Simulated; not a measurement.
Geometry relaxation, with input and output: SiC

- system: SiC (F-43m, 2 atoms in the cell)
- method: DFT PBEsol, scalar-relativistic, plane waves, PAW, no spin polarisation

The structure derives from an entry of the Crystallography Open Database. Figures and captions count atoms from 1; the log counts them from 0 in places.

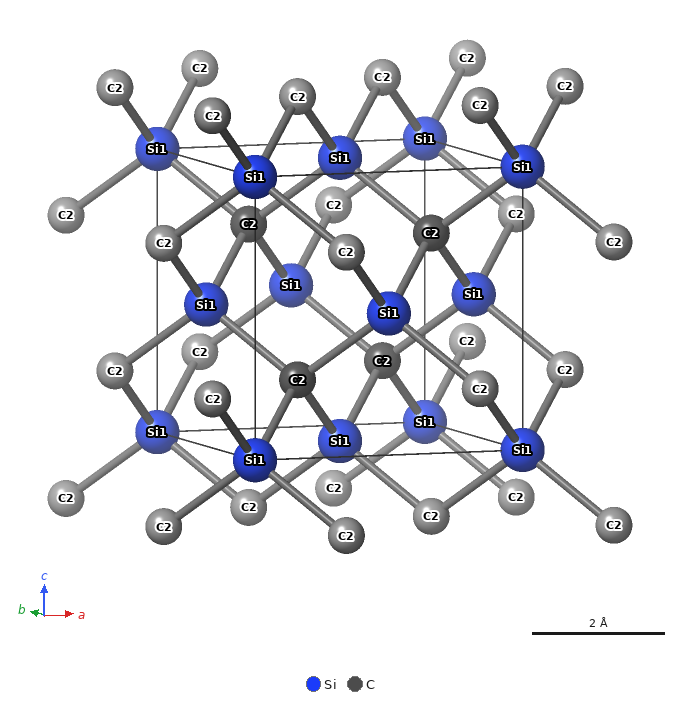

*The input geometry (ball-and-stick view of the cell 4 times as large as that of the calculation, set on its symmetry axes, seen slightly off an axis; neighbours outside the cell are drawn fainter; atoms are numbered from 1 in the order of the input).*

Near neighbours in the crystal (not all of them lie inside the picture): Si has 4 C at 1.88 Å; C has 4 Si at 1.88 Å.

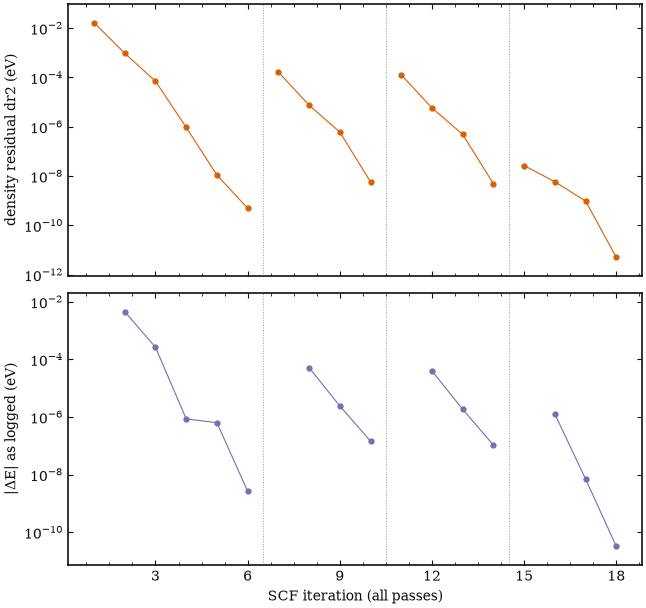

*Convergence of the self-consistent field: density residual dr2 and size of the energy change against the SCF iteration. The dotted lines part the SCF passes of the relaxation: geometry steps, rejected trials and re-solves on a re-selected basis.*

The passes take 6, 4, 4 and 4 iterations.

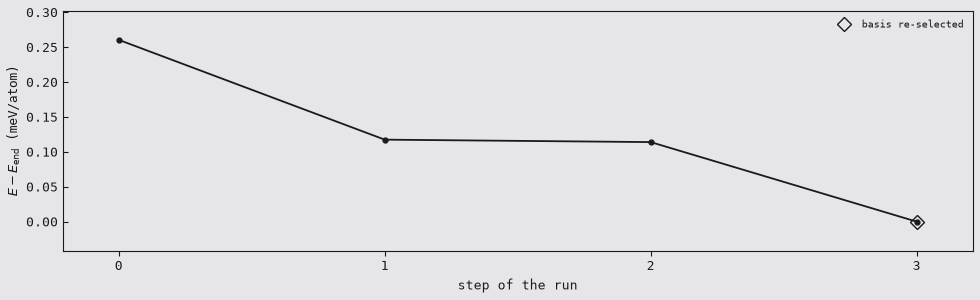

*Progress of the relaxation, step by step (the first geometry is step 0 here and step 1 in the log).*

After 2 geometry steps the energy has fallen by 0.1 meV per atom. All forces vanish by symmetry, so only the cell relaxes. Pressure: 1.36 GPa at the start and 0.02 GPa at the end. The atoms keep their places relative to the cell (all moves are under 0.005 Å). The volume changes by +0.6 %, with a = b = c 4.348 → 4.357 Å (+0.2 %). The space group stays F-43m (No. 216). A last SCF at the same geometry on a re-selected plane-wave basis shifts the energy by −0.1 meV per atom.

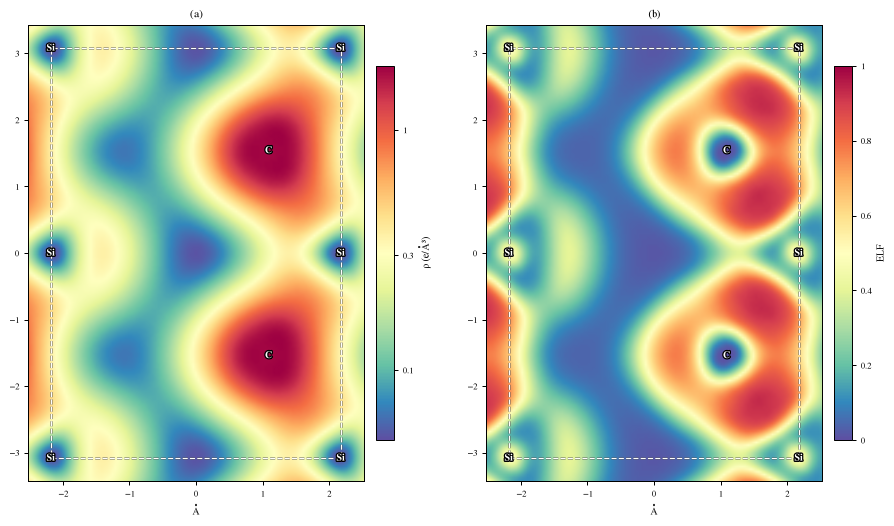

*(a) valence charge density (pseudo); (b) electron localisation function on the (011) plane of the conventional cell.*

The plane passes through Si and C nuclei. Si–C (1.89 Å): the density is about 0.88 e/Å³ at the midpoint; the ELF peaks at about 0.95 between the atoms, which marks localised, shared-pair bonding. Away from the nuclei the density in this plane falls to 0.05 e/Å³ at its lowest. In a PAW calculation such maps are meaningful between the atoms, not at the nuclei.

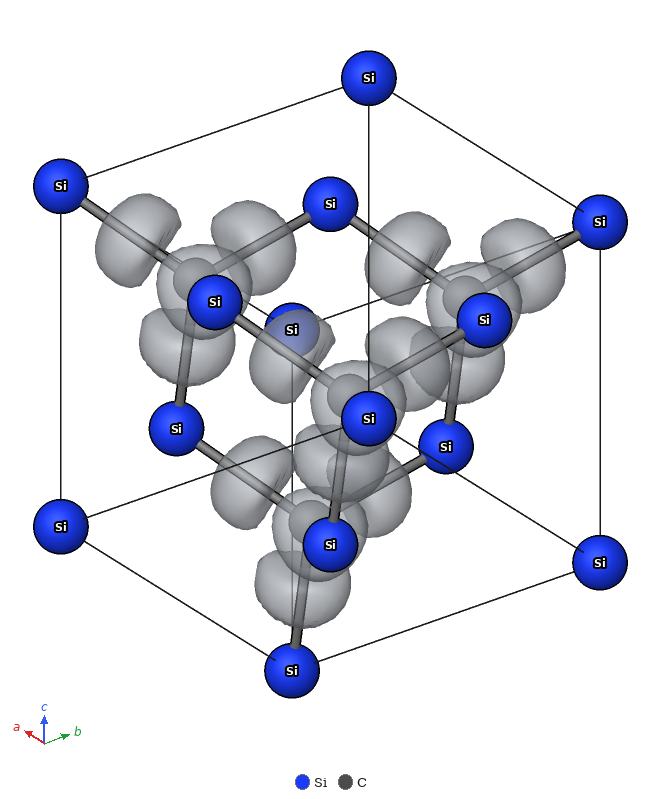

*Isosurface of the electron localisation function at 0.8 (grey), seen at an oblique angle. Only the valence region is drawn (cores and ρ < 0.01 e/Å³ removed). Sticks mark near contacts. The outline is the cell set on symmetry axes.*

The ELF exceeds this value in 16 regions between bonded C–Si atoms (shared pairs), counted in one cell of 8 atoms. Profiles from the grid: Si–C (1.89 Å): the ELF peaks at about 0.95 between the atoms (a covalent bond).

These pictures come from the run below.

**Input**
```yaml
crystal:
  lattice:
    - [0.0, 2.174, 2.174]
    - [2.174, 0.0, 2.174]
    - [2.174, 2.174, 0.0]
  atoms:
    - { symbol: Si, position: [0.0, 0.0, 0.0] }
    - { symbol: C, position: [0.75, 0.75, 0.75] }
basis:
  ecutwfc: 420
kpoints:
  mp_grid: { grid: [12, 12, 12] }
hamiltonian:
  xc: pbesol
scf:
  occupations: { method: gaussian, width: 0.02 }
output:
  forces: true
  stress: true
  eigenvalues: true
  write_density: true
  write_potential: true
  elf: true
  volumetric_format: npy
relax:
  adjacent_minimum: "off"
  f_tol: 0.005
  max_steps: 80
  cell: { stress_tol: 0.05 }
```

Command:
```bash
dft run input.yaml --threads 1 --pin off --max-ram 2560MiB --backend cpu --events-out ev --progress --plain --runs-dir out
```

**The program's output**
```
Engine: dft, x86_64-unknown-linux-gnu
Pseudopotentials: kind: paw
Pseudopotential: Si, paw, valence charge 4, recommended cutoff 420 eV (normal), Si.paw
Pseudopotential: C, paw, valence charge 4, recommended cutoff 420 eV (normal), C.paw
Functional definition: PBEsol
  exchange = pbesol_x
  correlation = pbesol_c
Crystal: 2 atoms, lattice volume = 20.550 Å³
Basis set: ecut = 420 eV, 411 PW (Γ), exchange–correlation on 48×48×48 points (8 copies of the dense FFT grid, shifted against one another)
Bands: 8, of which v1, the nominal top of the filled ones, is band 4 counted from 1 (3 counted from 0)
Symmetry: 24 space group operations
Space group: F-43m (ITA 216), of the structure as read, at distance tolerance 2.7e-5 Å
k-points: 72 of 1728 (time reversal used)
Non-local potential: Si, projectors of the file, l = 0: 2, l = 1: 2, l = 2: 2
Non-local potential: C, projectors of the file, l = 0: 2, l = 1: 2, l = 2: 1
PAW form: soft (Blöchl's): semilocal exchange-correlation on the pseudo side does not see the compensation charge
PAW frozen core: Si, regenerated for the run's functional, and the local potential with it (the file was generated under x = pbe(κ = 0.804, μ = 0.2195149727645171), c = pbe(β = 0.06672455060314922))
PAW frozen core: C, regenerated for the run's functional, and the local potential with it (the file was generated under x = pbe(κ = 0.804, μ = 0.2195149727645171), c = pbe(β = 0.06672455060314922))
PAW one-centre angular grid: Si, 110 points (default); XC on 64 Gauss nodes
PAW one-centre angular grid: C, 110 points (default); XC on 64 Gauss nodes
Initial density: superposition of atomic densities (neutral atoms: chi_scale 0, normalization atom), corrected by the library's trained network
Initial wavefunctions: pseudopotential atomic-orbital guess
Functional: x = pbesol(κ = 0.804, μ = 0.12345679012345678), c = pbesol(β = 0.046)
SCF iter   1: F=—  HF=-868.710425 eV  |F-HF|=—  |Δ(HF+E_count)|=         —  Δρ=8.20e-3  dr2=1.66e-2  ethr=1.77e-3  ⟨swp⟩=6.1  Hψ=4873  notcnv=0
preconditioner: auto → none  [insulator: Δε(μ)=1.133 eV  Ē_g=14.010 eV  σ=0.020 eV  W_gap=1.00  n_scr=0 (ndim 8)  ℏωp=23.2 eV  f_vac=0.000  D(μ)=0.00/eV (n_scr^D=0)  ε∞_Penn≈3.7]
SCF iter   2: F=—  HF=-868.705893 eV  |F-HF|=—  |Δ(HF+E_count)|=   4.53e-3  Δρ=2.38e-3  dr2=9.49e-4  ethr=2.07e-4  ⟨swp⟩=2.5  Hψ=1549  notcnv=0
SCF iter   3: F=—  HF=-868.705631 eV  |F-HF|=—  |Δ(HF+E_count)|=   2.62e-4  Δρ=7.38e-4  dr2=7.01e-5  ethr=1.19e-5  ⟨swp⟩=2.5  Hψ=1083  notcnv=0
SCF iter   4: F=—  HF=-868.705631 eV  |F-HF|=—  |Δ(HF+E_count)|=   8.57e-7  Δρ=1.02e-4  dr2=9.33e-7  ethr=8.77e-7  ⟨swp⟩=2.0  Hψ=864  notcnv=0
iter 5 did not close the SCF: its close was put off for the readings that it lacked (scf_convergence_deferred on its scf_iter line)
SCF iter   5: F=-868.705632 eV  HF=-868.705632 eV  |F-HF|=5.61e-9  |Δ(HF+E_count)|=   6.27e-7  Δρ=7.70e-6  dr2=1.09e-8  ethr=1.17e-8  ⟨swp⟩=2.1  Hψ=833  notcnv=0
SCF iter   6: F=-868.705632 eV  HF=-868.705632 eV  |F-HF|=4.91e-11  |Δ(HF+E_count)|=   2.62e-9  Δρ=1.92e-6  dr2=4.95e-10  ethr=1.37e-10  ⟨swp⟩=4.9  Hψ=2658  notcnv=0
SCF 1 converged in 6 iterations: F = -868.705632 eV  dr2 = 4.95e-10
  greatest PAW one-centre occupation: 0.644 electrons in one spin orbital (limit 2), on the C atom at site 1 (counted from 0), in its partial waves of l = 0
relax step   1: F+E_penalty+E_count = -868.70563212 eV  Δ(F+E_penalty+E_count) = +0.000e0 eV  max|allowed force component| = 3.701e-16 eV/Å  Δτ_max = 0.0000 Å  P = +1.363 GPa  Ω = 20.550 Å³  (6 SCF iters, dr2 threshold 1.00e-7 eV, accepted)
Crystal: 2 atoms, lattice volume = 20.615 Å³
Initial density: handed on by an earlier stage of this run
Initial wavefunctions: those handed on with the density
iter 1 solved again at ethr=2.10e-6 eV; its pass at ethr=3.10e-3 eV (dr2=1.68e-4 eV) is discarded
SCF iter   1: F=—  HF=-868.705972 eV  |F-HF|=—  |Δ(HF+E_count)|=         —  Δρ=8.06e-4  dr2=1.65e-4  ethr=2.10e-6  ⟨swp⟩=1.0  Hψ=4801  notcnv=0
preconditioner: auto → none  [insulator: Δε(μ)=1.230 eV  Ē_g=14.010 eV  σ=0.020 eV  W_gap=1.00  n_scr=0 (ndim 8)  ℏωp=23.1 eV  f_vac=0.000  D(μ)=0.00/eV (n_scr^D=0)  ε∞_Penn≈3.7]
SCF iter   2: F=—  HF=-868.705921 eV  |F-HF|=—  |Δ(HF+E_count)|=   5.15e-5  Δρ=2.05e-4  dr2=7.45e-6  ethr=2.06e-6  ⟨swp⟩=2.4  Hψ=834  notcnv=0
SCF iter   3: F=—  HF=-868.705918 eV  |F-HF|=—  |Δ(HF+E_count)|=   2.40e-6  Δρ=5.74e-5  dr2=6.05e-7  ethr=9.32e-8  ⟨swp⟩=2.6  Hψ=834  notcnv=0
SCF iter   4: F=-868.705918 eV  HF=-868.705918 eV  |F-HF|=1.95e-9  |Δ(HF+E_count)|=   1.44e-7  Δρ=6.84e-6  dr2=5.76e-9  ethr=2.50e-9  ⟨swp⟩=9.0  Hψ=4077  notcnv=0
SCF 2 converged in 4 iterations: F = -868.705918 eV  dr2 = 5.76e-9
  greatest PAW one-centre occupation: 0.643 electrons in one spin orbital (limit 2), on the C atom at site 1 (counted from 0), in its partial waves of l = 0
relax step   2: F+E_penalty+E_count = -868.70591804 eV  Δ(F+E_penalty+E_count) = -2.859e-4 eV  max|allowed force component| = 9.252e-17 eV/Å  Δτ_max = 0.0000 Å  P = +0.633 GPa  Ω = 20.615 Å³  energy of the carried Pulay correction = -1.225e-4 eV  (4 SCF iters, dr2 threshold 2.00e-7 eV, accepted)
Crystal: 2 atoms, lattice volume = 20.673 Å³
iter 1 solved again at ethr=1.60e-6 eV; its pass at ethr=3.10e-3 eV (dr2=1.28e-4 eV) is discarded
SCF iter   1: F=—  HF=-868.705967 eV  |F-HF|=—  |Δ(HF+E_count)|=         —  Δρ=7.01e-4  dr2=1.26e-4  ethr=1.60e-6  ⟨swp⟩=1.0  Hψ=4797  notcnv=0
preconditioner: auto → none  [insulator: Δε(μ)=1.234 eV  Ē_g=13.985 eV  σ=0.020 eV  W_gap=1.00  n_scr=0 (ndim 8)  ℏωp=23.1 eV  f_vac=0.000  D(μ)=0.00/eV (n_scr^D=0)  ε∞_Penn≈3.7]
SCF iter   2: F=—  HF=-868.705927 eV  |F-HF|=—  |Δ(HF+E_count)|=   3.96e-5  Δρ=1.81e-4  dr2=5.78e-6  ethr=1.57e-6  ⟨swp⟩=2.4  Hψ=834  notcnv=0
SCF iter   3: F=—  HF=-868.705925 eV  |F-HF|=—  |Δ(HF+E_count)|=   1.83e-6  Δρ=5.14e-5  dr2=4.84e-7  ethr=7.23e-8  ⟨swp⟩=2.6  Hψ=836  notcnv=0
SCF iter   4: F=-868.705925 eV  HF=-868.705925 eV  |F-HF|=1.76e-9  |Δ(HF+E_count)|=   1.05e-7  Δρ=6.28e-6  dr2=4.85e-9  ethr=2.50e-9  ⟨swp⟩=9.0  Hψ=3882  notcnv=0
SCF 3 converged in 4 iterations: F = -868.705925 eV  dr2 = 4.85e-9
relax step   3: F+E_penalty+E_count = -868.70592527 eV  Δ(F+E_penalty+E_count) = -7.235e-6 eV  max|allowed force component| = 1.943e-16 eV/Å  Δτ_max = 0.0000 Å  P = +0.005 GPa  Ω = 20.673 Å³  energy of the carried Pulay correction = -2.293e-4 eV  (4 SCF iters, dr2 threshold 2.00e-7 eV, accepted)
Initial wavefunctions: pseudopotential atomic-orbital guess (no wavefunctions were taken with the density)
iter 1 solved again at ethr=1.28e-7 eV; its pass at ethr=3.10e-3 eV (dr2=1.02e-5 eV) is discarded
SCF iter   1: F=—  HF=-868.706154 eV  |F-HF|=—  |Δ(HF+E_count)|=         —  Δρ=2.61e-5  dr2=2.65e-8  ethr=1.28e-7  ⟨swp⟩=3.0  Hψ=6437  notcnv=0
preconditioner: auto → none  [insulator: Δε(μ)=1.243 eV  Ē_g=13.988 eV  σ=0.020 eV  W_gap=1.00  n_scr=0 (ndim 8)  ℏωp=23.1 eV  f_vac=0.000  D(μ)=0.00/eV (n_scr^D=0)  ε∞_Penn≈3.7]
SCF iter   2: F=—  HF=-868.706153 eV  |F-HF|=—  |Δ(HF+E_count)|=   1.25e-6  Δρ=1.25e-5  dr2=5.86e-9  ethr=3.32e-10  ⟨swp⟩=2.3  Hψ=836  notcnv=0
SCF iter   3: F=—  HF=-868.706153 eV  |F-HF|=—  |Δ(HF+E_count)|=   6.93e-9  Δρ=2.92e-6  dr2=9.60e-10  ethr=7.32e-11  ⟨swp⟩=2.0  Hψ=864  notcnv=0
SCF iter   4: F=-868.706153 eV  HF=-868.706153 eV  |F-HF|=4.89e-12  |Δ(HF+E_count)|=  3.19e-11  Δρ=2.99e-7  dr2=5.00e-12  ethr=1.00e-12  ⟨swp⟩=4.1  Hψ=2558  notcnv=0
SCF 4 converged in 4 iterations: F = -868.706153 eV  dr2 = 5.00e-12
relax step   4: F+E_penalty+E_count = -868.70615291 eV  Δ(F+E_penalty+E_count) = -2.276e-4 eV  max|allowed force component| = 1.758e-16 eV/Å  Δτ_max = 0.0000 Å  P = +0.024 GPa  Ω = 20.673 Å³  stress off target by 2.45e-2 GPa  SCF on the basis re-selected at this cell (its energy is not comparable with the rows above)  (4 SCF iters)
basis re-selected at this cell: Δ(F+E_penalty+E_count) = -2.276e-4 eV, ΔP = +0.019 GPa vs the last step (what re-selecting the basis moved, of the pressure what is left beyond the Pulay correction that the steps carried, after the strain that the cell walked since its last selection, with what the two solves' SCF thresholds leave and, on support functions, any second-order correction that the steps lacked; it is no measure of the basis error at this ecutwfc). This SCF's stress stands 2.45e-2 GPa from its target on what of the cell is left free (relax.cell.stress_tol is 5.00e-2 GPa) and its largest allowed force component is 1.76e-16 eV/Å (relax.f_tol is 5.00e-3 eV/Å): within both
SCF converged after 4 iterations
Free energy (F): -868.706153 eV
Harris-Foulkes:  -868.706153 eV  (|F-HF|=4.89e-12)
Internal energy: -868.706153 eV  (E = F + TS)
E sigma→0 (E₀):  -868.706153 eV
Fermi energy:    10.051348 eV
--- Per-component energies (eV) ---
  E_band       = 28.144780
  E_kinetic    = 135.299817
  E_local      = -103.733552  (includes V_loc(G=0)·N_el)
  E_nonlocal   = 51.991977
  E_hartree    = 31.525408
  E_xc         = -104.625661
  E_vxc        = -109.155344  (∫ρ·V_xc dr)
  E_paw        = -594.345121  (= ΣΔE_a)
  E_vpaw       = -9.308957  (= ΣTr[D̂ρ^β])
  E_aug_tail   = 0.000015  (compensation charges beyond the density's cutoff)
  E_ewald      = -284.871697
  E_core_change = 0.052661  (= ΣΔE_core)
  E_smearing   = -0.000000  (= −TS)
  E_closure    = 0.000000  (closes the sum)
  Σ components = -868.706153   (vs F -868.706153, Δ=0.00e0)
--- Forces (eV/Å), atoms counted from 1 ---
  atom   1  Si     0.00000000     0.00000000     0.00000000
  atom   2  C      0.00000000    -0.00000000    -0.00000000
  max |Σ_I F_I| component: 5.55e-17 eV/Å
--- Stress (GPa, compression-positive) ---
        0.024459      -0.000000       0.000000
        0.000000       0.024459       0.000000
        0.000000       0.000000       0.024459
  P = ⅓ Tr σ = 0.0245 GPa (0.245 kbar)
--- Band table (eV; the first three rows and the last of 72) ---
  k-point 0: bands = ["-5.9986", "9.4298", "9.4298", "9.4298", "15.6079", "16.6790", "16.6790", "16.6790"]
  k-point 1: bands = ["-5.8621", "8.6983", "9.3341", "9.3341", "15.8440", "16.8335", "16.8555", "16.8555"]
  k-point 2: bands = ["-5.4566", "7.0456", "9.0977", "9.0977", "15.7090", "17.1974", "17.1974", "17.7216"]
  k-point 71: bands = ["-0.6872", "2.3871", "4.3774", "4.6831", "14.5512", "18.8010", "18.8519", "19.0614"]
--- Relaxed structure (3 steps of the walk, 3 accepted, 1 SCFs on fresh bases) ---
  F+E_penalty+E_count = -868.70615291 eV   max|allowed force component| = 1.758e-16 eV/Å   (the final SCF, on the basis selected at the relaxed cell)
  cell:  # Å, volume = 20.6728 Å³
    - [9.426438260856841e-34, 2.178327516658527, 2.178327516658527]
    - [2.178327516658527, 1.9871950928292798e-33, 2.178327516658527]
    - [2.178327516658527, 2.178327516658527, 2.9553157790794417e-33]
  atoms:
    - { symbol: Si, position: [3.894235072310131e-34, -4.927776134155473e-34, -4.226444699331848e-34] }
    - { symbol: C, position: [0.7500000000000001, 0.7500000000000001, 0.7500000000000001] }
```

**Trajectory as extended XYZ (Å, eV, eV/Å), 4 frames, from step=1 to step=4**
```
2
Lattice="0.0000 2.1740 2.1740 2.1740 0.0000 2.1740 2.1740 2.1740 0.0000" Properties=species:S:1:pos:R:3:forces:R:3 step=1 energy=-868.70563 pressure_GPa=1.36
Si    0.0000    0.0000    0.0000    0.0000   0.0000   0.0000
C     3.2610    3.2610    3.2610    0.0000   0.0000   0.0000
2
Lattice="0.0000 2.1763 2.1763 2.1763 0.0000 2.1763 2.1763 2.1763 0.0000" Properties=species:S:1:pos:R:3:forces:R:3 step=2 energy=-868.70592 pressure_GPa=0.63
Si    0.0000    0.0000    0.0000    0.0000   0.0000   0.0000
C     3.2645    3.2645    3.2645    0.0000   0.0000   0.0000
2
Lattice="0.0000 2.1783 2.1783 2.1783 0.0000 2.1783 2.1783 2.1783 0.0000" Properties=species:S:1:pos:R:3:forces:R:3 step=3 energy=-868.70592 pressure_GPa=0.01
Si    0.0000    0.0000    0.0000    0.0000   0.0000   0.0000
C     3.2675    3.2675    3.2675    0.0000   0.0000   0.0000
2
Lattice="0.0000 2.1783 2.1783 2.1783 0.0000 2.1783 2.1783 2.1783 0.0000" Properties=species:S:1:pos:R:3:forces:R:3 step=4 energy=-868.70615 pressure_GPa=0.02
Si    0.0000    0.0000    0.0000    0.0000   0.0000   0.0000
C     3.2675    3.2675    3.2675    0.0000   0.0000   0.0000
```

**Results in brief**

| quantity | value |
| --- | --- |
| outcome | converged |
| space group (tolerance 0.01 Å) | F-43m (216) |
| electrons treated | 8 |
| free energy | −868.7062 eV |
| Fermi energy | 10.051 eV |
| gap on the k-point mesh | 1.24 eV |
| pressure | 0.02 GPa |
| final volume | 20.67 Å³ |
| largest force (length of the vector) at the end | under 0.001 eV/Å |
| final cell | a = 3.081 Å, b = 3.081 Å, c = 3.081 Å, α = 60.00°, β = 60.00°, γ = 60.00° |
| hardware | 1 thread of Intel Xeon @ 2.50GHz (Skylake/Cascade Lake), 189 GiB of memory available, shared host |
| wall time | 20 s |
| peak memory | 0.32 GiB |
